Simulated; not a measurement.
MnS: several calculations on one system

## 1. Vibrations

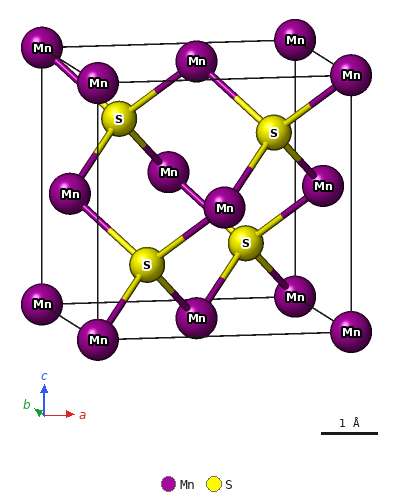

Phonons of a crystal of MnS relaxed at 25 GPa, at the zone centre. Style: ball-and-stick. Shown: the conventional cell (4 times the calculation's cell), slightly off an axis. Lengths and directions refer to the drawn axes.

These are results of an electronic-structure code, DFT PBEsol, scalar-relativistic, plane waves, PAW, not measurements.

The input:
```yaml
crystal:
  lattice:
    - [0.0, 2.3560630952, 2.3560630952]
    - [2.3560630952, 0.0, 2.3560630952]
    - [2.3560630952, 2.3560630952, 0.0]
  atoms:
    - { symbol: Mn, position: [0.0, 0.0, 0.0] }
    - { symbol: S, position: [0.75, 0.75, 0.75] }
basis:
  ecutwfc: 420
kpoints:
  mp_grid: { grid: [16, 16, 16] }
hamiltonian:
  xc: pbesol
scf:
  occupations: { method: gaussian, width: 0.2 }
output:
  eigenvalues: true
phonons:
  method: dfpt
  eigenvectors: true
```

Launched with:
```bash
dft run input.yaml --threads 1 --pin off --max-ram 3072MiB --backend cpu --events-out ev --progress --plain --runs-dir out
```

The frequencies depend somewhat on the k-mesh and the smearing.

List the optical modes.

The calculation's cell holds 2 atoms, so there are 3 optical modes, in 1 level. The optical modes span T₂. No level is unstable.

| level | symmetry | frequency (cm⁻¹) | activity |
| --- | --- | --- | --- |
| 1 | T₂ | 537 | infrared- and Raman-active |

In this calculation the crystal has no gap, so free carriers would screen its infrared response.

The displacement patterns (one member of each degenerate set):

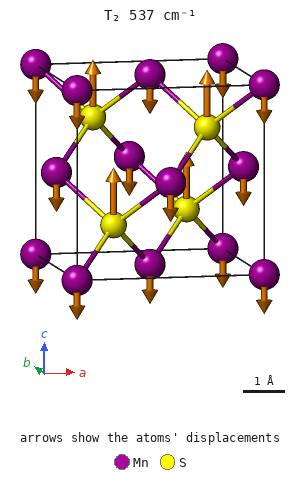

Limits of the set-up: an element that often carries a moment was run without spin polarisation.

## 2. One mode

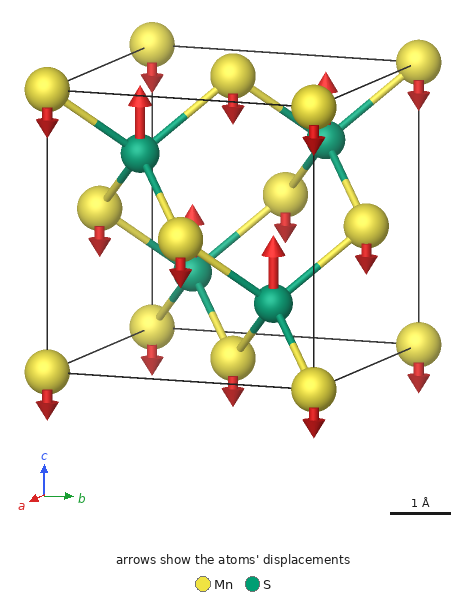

One vibrational mode of a crystal of MnS relaxed at 8 GPa at the zone centre. The red arrows are the displacements of the atoms (eigenvector over the root of the mass), of arbitrary overall length and sign. Style: ball-and-stick. Shown: the conventional cell (4 times the calculation's cell), slightly off an axis. Lengths and directions refer to the drawn axes.

These are results of an electronic-structure code, DFT PBEsol, scalar-relativistic, plane waves, PAW, not measurements. (plane-wave cutoff 420 eV; k-point mesh 16 × 16 × 16; occupations gaussian; smearing width 0.2 eV; target pressure 8 GPa; no spin polarisation)

The frequencies depend somewhat on the k-mesh and the smearing.

### Give the symmetry, activity and frequency of this mode.

This is the T₂ mode (triply degenerate; one member of the set is drawn) at 482 cm⁻¹, the only optical level, infrared- and Raman-active by symmetry. The S sublattice moves against the Mn sublattice, along c; the kinetic energy is shared as S 63 %, Mn 37 %. In this calculation the crystal has no gap, so free carriers would screen its infrared response.

Limits of the set-up: an element that often carries a moment was run without spin polarisation.

## 3. One mode

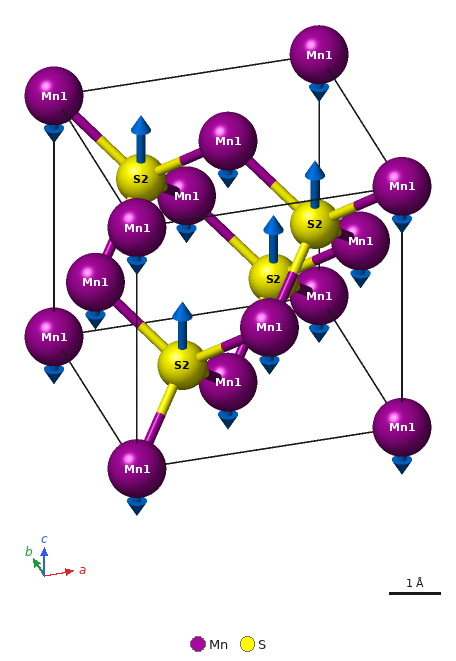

One vibrational mode of a crystal of MnS at 1.02 times its rest volume at the zone centre. The blue arrows are the displacements of the atoms (eigenvector over the root of the mass), of arbitrary overall length and sign. The picture is a ball-and-stick view of the conventional cell (4 times the calculation's cell), seen from a free direction. Lengths and directions refer to the drawn axes.

All numbers below come from DFT PBEsol, scalar-relativistic, plane waves, PAW.

The input:
```yaml
crystal:
  lattice:
    - [0.0, 2.7475015641, 2.7475015641]
    - [2.7475015641, 0.0, 2.7475015641]
    - [2.7475015641, 2.7475015641, 0.0]
  atoms:
    - { symbol: Mn, position: [0.0, 0.0, 0.0], spin: 4.34 }
    - { symbol: S, position: [0.75, 0.75, 0.75] }
basis:
  ecutwfc: 420
kpoints:
  mp_grid: { grid: [14, 14, 14] }
hamiltonian:
  xc: pbesol
scf:
  occupations: { method: gaussian, width: 0.2 }
output:
  eigenvalues: true
  populations: true
magnetization:
  spin_polarized: true
phonons:
  method: dfpt
  eigenvectors: true
```

Run as
```bash
dft run input.yaml --threads 1 --pin off --max-ram 3072MiB --backend cpu --events-out ev --progress --plain --runs-dir out
```

The frequencies depend somewhat on the k-mesh and the smearing.

Describe the mode and give its frequency.

Answer. This is the T₂ mode (triply degenerate; one member of the set is drawn) at 282 cm⁻¹, the only optical level, infrared- and Raman-active by symmetry. The S sublattice moves against the Mn sublattice, along c; the kinetic energy is shared as S 63 %, Mn 37 %. In this calculation the crystal has no gap, so free carriers would screen its infrared response.

## 4. Softest mode

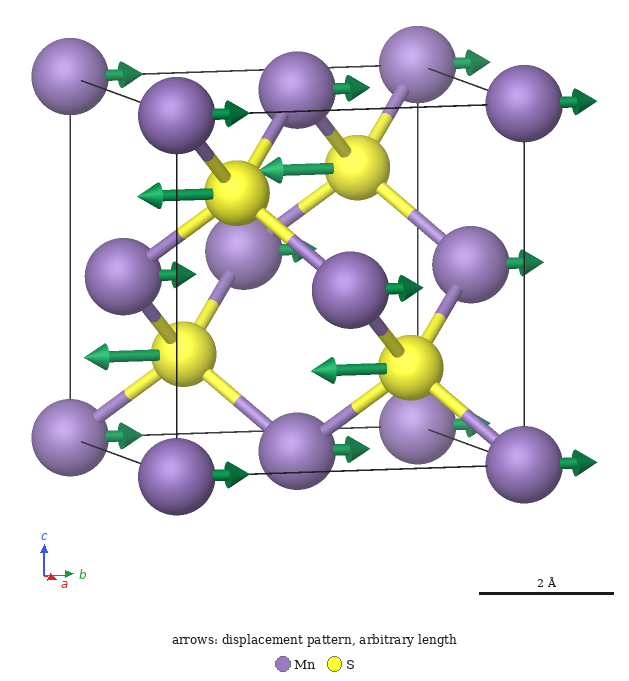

The lowest optical mode of a crystal of MnS, space group F-43m (No. 216), at the zone centre. The green arrows are the displacements of the atoms (eigenvector over the root of the mass), of arbitrary overall length and sign. A ball-and-stick model of the conventional cell (4 times the calculation's cell), seen slightly off an axis. Lengths and directions refer to the drawn axes.

All numbers below come from DFT PBEsol, scalar-relativistic, plane waves, PAW. Set-up: plane-wave cutoff 420 eV; k-point mesh 14 × 14 × 14; occupations gaussian; smearing width 0.2 eV; collinear spin.

The frequencies depend somewhat on the k-mesh and the smearing.

Question: Is the structure stable against all modes at this point?

Answer: Yes: this softest mode has a real frequency, and so have all others here. That speaks for this wave vector alone: the rest of the zone isn't judged here. This is the T₂ mode (triply degenerate; one member of the set is drawn) at 290 cm⁻¹, the only optical level, infrared- and Raman-active by symmetry. The S sublattice moves against the Mn sublattice, along b; the kinetic energy is shared as S 63 %, Mn 37 %. In this calculation the crystal has no gap, so free carriers would screen its infrared response.

## 5. Softest mode

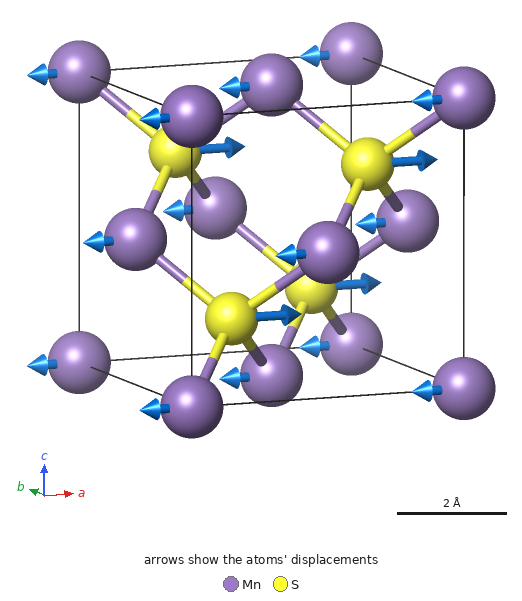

The lowest optical mode of crystalline MnS at 0.98 times its rest volume, space group F-43m (No. 216), at the zone centre. Displacements are drawn as blue arrows; their common scale and sign are arbitrary. The picture is a ball-and-stick view of the conventional cell (4 times the calculation's cell), seen slightly off an axis. Lengths and directions refer to the drawn axes.

These are results of DFT PBEsol, scalar-relativistic, plane waves, PAW, not measurements. (plane-wave cutoff 420 eV; k-point mesh 14 × 14 × 14; occupations gaussian; smearing width 0.2 eV; collinear spin)

The frequencies depend somewhat on the k-mesh and the smearing.

### Is the structure stable against all modes at this point?

Yes: this softest mode has a real frequency, and so have all others here. That speaks for this wave vector alone: the rest of the zone isn't judged here. This is the T₂ mode (triply degenerate; one member of the set is drawn) at 298 cm⁻¹, the only optical level, infrared- and Raman-active by symmetry. The S sublattice moves against the Mn sublattice, along a; the kinetic energy is shared as S 63 %, Mn 37 %. In this calculation the crystal has no gap, so free carriers would screen its infrared response.

Cost: 5 timed runs behind this (PBEsol phonon) took 41 s to 1.9 min of wall time each (median 93 s), on one thread of Arm Neoverse V1 or Arm Neoverse V2. The hosts were shared, so the times are rough. The program was a development build.
